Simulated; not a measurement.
**Si$_{3}$Mo$_{5}$: density, localisation and related maps**

Input file:

```
crystal:
  lattice:
    - [-4.8021252282, 4.8021252282, 2.4353853663]
    - [4.8021252282, -4.8021252282, 2.4353853663]
    - [4.8021252282, 4.8021252282, -2.4353853663]
  atoms:
    - { symbol: Si, position: [0.25, 0.25, 0.0] }
    - { symbol: Si, position: [0.75, 0.75, 0.0] }
    - { symbol: Si, position: [0.6674938316, 0.1674938316, 0.8349876633] }
    - { symbol: Si, position: [0.1674938316, 0.3325061684, 0.5] }
    - { symbol: Si, position: [0.3325061684, 0.8325061684, 0.1650123367] }
    - { symbol: Si, position: [0.8325061684, 0.6674938316, 0.5] }
    - { symbol: Mo, position: [0.75, 0.25, 0.5] }
    - { symbol: Mo, position: [0.25, 0.75, 0.5] }
    - { symbol: Mo, position: [0.2242994561, 0.0765949303, 0.3008943864] }
    - { symbol: Mo, position: [0.0765949303, 0.7757005439, 0.8522954743] }
    - { symbol: Mo, position: [0.7757005439, 0.9234050697, 0.6991056136] }
    - { symbol: Mo, position: [0.9234050697, 0.2242994561, 0.1477045257] }
    - { symbol: Mo, position: [0.2757005439, 0.5765949303, 0.8522954743] }
    - { symbol: Mo, position: [0.4234050697, 0.2757005439, 0.6991056136] }
    - { symbol: Mo, position: [0.7242994561, 0.4234050697, 0.1477045257] }
    - { symbol: Mo, position: [0.5765949303, 0.7242994561, 0.3008943864] }
basis:
  ecutwfc: 420
kpoints:
  mp_grid: { grid: [8, 8, 8] }
  band_path:
    path:
      - [[0.0, 0.0, 0.0], [0.0, 0.0, 0.5], [-0.5, 0.5, 0.5], [0.0, 0.0, 0.0], [0.31429962, 0.31429962, -0.31429962]]
      - [[-0.31429962, 0.68570038, 0.31429962], [-0.5, 0.5, 0.5]]
      - [[0.0, 0.0, 0.5], [0.25, 0.25, 0.25], [0.0, 0.5, 0.0], [0.0, 0.0, 0.0]]
    npoints: 10
hamiltonian:
  xc: pbesol
scf:
  occupations: { method: gaussian, width: 0.1 }
  n_extra_bands: 40
output:
  forces: true
  stress: true
  eigenvalues: true
  populations: true
  dos: { projected: true, de: 0.02, nscf_kmesh: { grid: [12, 12, 12] } }
  bader: false
  write_density: true
  write_potential: true
  elf: true
  volumetric_format: npy
```

Run with:

```sh
dft run input.yaml --threads 4 --pin off --max-ram 10240MiB --backend cpu --events-out ev --progress --plain --runs-dir out
```

Below, planes, directions and counts refer to the conventional cell (a = 9.60 Å, b = 9.60 Å, c = 4.87 Å, α = 90.00°, β = 90.00°, γ = 90.00°).

Space group I4/mcm; computed without spin polarisation.

Theory: DFT PBEsol, scalar-relativistic, plane waves, PAW.

In a PAW calculation such maps are meaningful between the atoms, not at the nuclei.

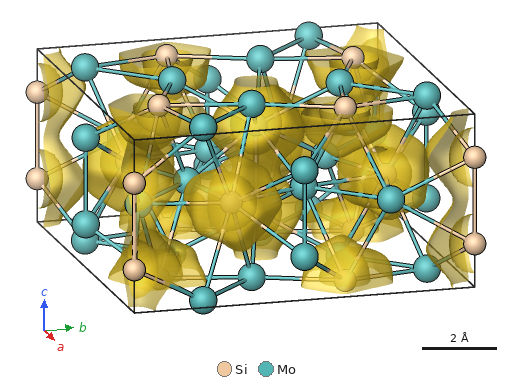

Figure 1. Isosurface of the ELF at 0.55 (yellow), seen slightly off an axis. Core shells and regions of very low density are left out. Sticks mark near contacts.

Question: Where are the electrons localised?

Answer: The surface consists of eight regions wrapped around Si (the valence shell of each) and channels that run through the cell in one direction, counted in one cell of 32 atoms. Regions shared between cells count once. Profiles from the grid: Si–Si (2.44 Å): the ELF peaks at about 0.60 between the atoms. Mo–Mo (2.44 Å): the ELF is about 0.30 at the midpoint.

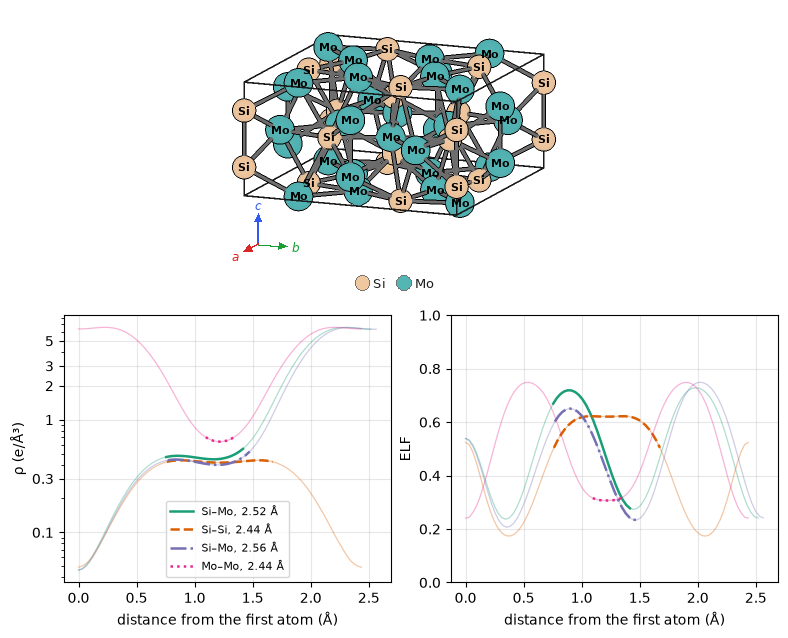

Figure 2. Valence pseudo-density and electron localisation function along straight lines between neighbouring atoms. Thin, pale parts lie inside the atomic spheres. The structure is drawn too.

Question: Compare the contacts.

Answer: Si–Mo (2.52 Å): ρ at the midpoint is about 0.46 e/Å³; the ELF peaks at about 0.70 in the valence shell of Si, 0.9 Å from its nucleus, and is about 0.40 at the midpoint.
Si–Si (2.44 Å): ρ is about 0.42 e/Å³ halfway; the ELF peaks at about 0.60 between the atoms.
Si–Mo (2.56 Å): ρ is about 0.41 e/Å³ halfway; the ELF peaks at about 0.65 in the valence shell of Si, 0.9 Å from its nucleus, and is about 0.35 at the midpoint.
Mo–Mo (2.44 Å): the density is about 0.64 e/Å³ at the midpoint; the ELF is about 0.30 at the midpoint.

Question: Does the calculation make it a metal, or give it a gap?

Answer: It has no gap at the Fermi level in this calculation.

Time and hardware: the PBEsol single point behind this (16 atoms in its input) needed 3.6 min of wall time on 4 threads of Arm Neoverse N1, with a peak memory of 2.7 GiB. The host was shared, and the program was a development build.
